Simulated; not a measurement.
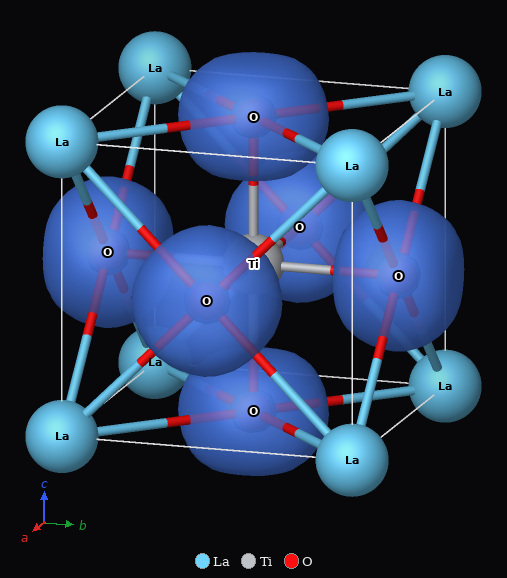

The picture shows: LaTiO₃. Isosurface of the electron localisation function at 0.6 (blue), seen slightly off an axis. Core shells and regions of very low density are left out. Sticks mark near contacts.

Space group Pm-3m.

The calculation used Kohn-Sham DFT of a periodic cell, PBE0, built-in PAW.

```
La Ti O
1.0
     3.92000    0.00000    0.00000
     0.00000    3.92000    0.00000
     0.00000    0.00000    3.92000
La Ti O
1 1 3
Direct
  0.00000 0.00000 0.00000
  0.50000 0.50000 0.50000
  0.50000 0.00000 0.50000
  0.00000 0.50000 0.50000
  0.50000 0.50000 0.00000
```

**Describe the localisation domains.**

At this value the surface marks out three regions wrapped around O (the valence shell of each), counted in one cell of 5 atoms. Any copies at cell faces, edges or corners count once. Along the contacts the grid gives the following. Ti–O (1.96 Å): the ELF peaks at about 0.85 in the valence shell of O, 0.6 Å from its nucleus, and is about 0.15 at the midpoint (no shared electron pair shows on this line). La–O (2.77 Å): the ELF is about 0.10 at the midpoint (no shared electron pair shows on this line).

Cost: the PBE0 single point behind this (5 atoms in its input) took 68 s of wall time on one NVIDIA H100 GPU, with 2 threads of AMD EPYC 7R13 (Zen 3). The host was shared, so the time is rough. The program was a development build.
